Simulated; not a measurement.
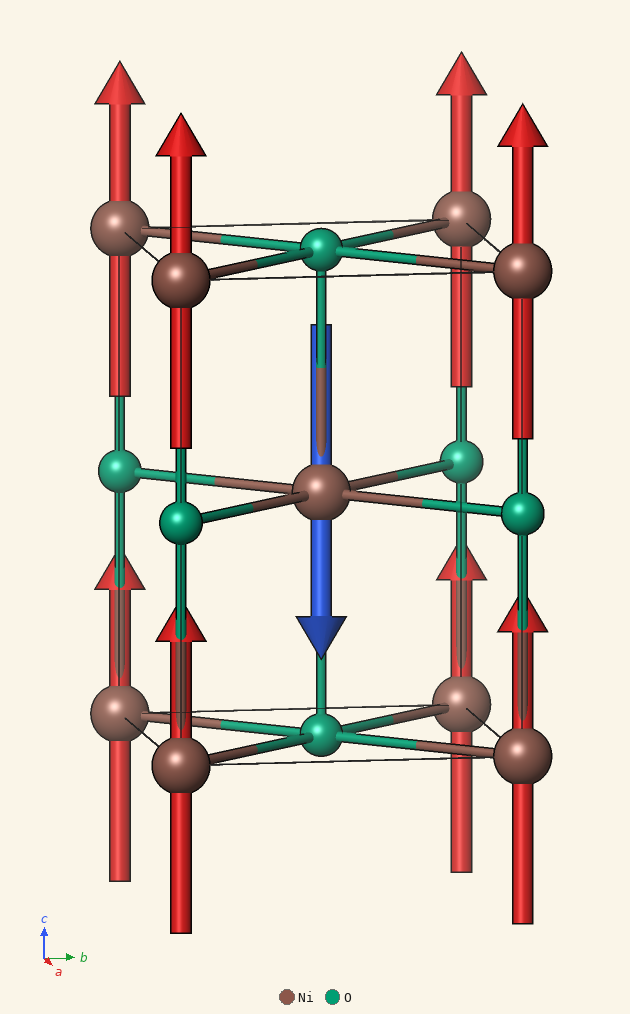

Ball-and-stick drawing of the structure, looking slightly off an axis. The lines enclose the cell (the run's own, in a reduced setting); boundary atoms appear with their images. Arrows are the site magnetic moments above 0.25 μB (those induced on non-metal atoms are left out); longer means larger, and red and blue are up and down (without spin-orbit coupling the axis itself is arbitrary).

This is the state reached for NiO. Electronic-structure method: DFT PBE+U, scalar-relativistic, plane waves, PAW. Parameters: a kinetic-energy cutoff of 420 eV, k-points about 0.42 Å⁻¹ apart, Gaussian smearing of 0.05 eV, U_eff = 6.20 eV on Ni d, collinear spins.

What order do the moments form, and how large are they?

Answer. Antiferromagnetic (within this cell). Site moments: 1 Ni +1.7 μB and 1 Ni −1.7 μB. The net spin moment of the whole cell is 0.0 μB.

Provenance: a structure as deposited in the Crystallography Open Database. Earlier steps of the study may have refined or changed the cell and positions. It went into a calculation with the program.

The run behind this (4 atoms in its input, 2 SCF iterations) took 2.1 s of wall time on 4 threads of Arm Neoverse V2, with a peak memory of 0.44 GiB. Launch command: `dft run input.yaml --threads 4 --pin off --max-ram 7168MiB --backend cpu --events-out ev --progress --plain --runs-dir out`. The host was shared, and the program was a development build.
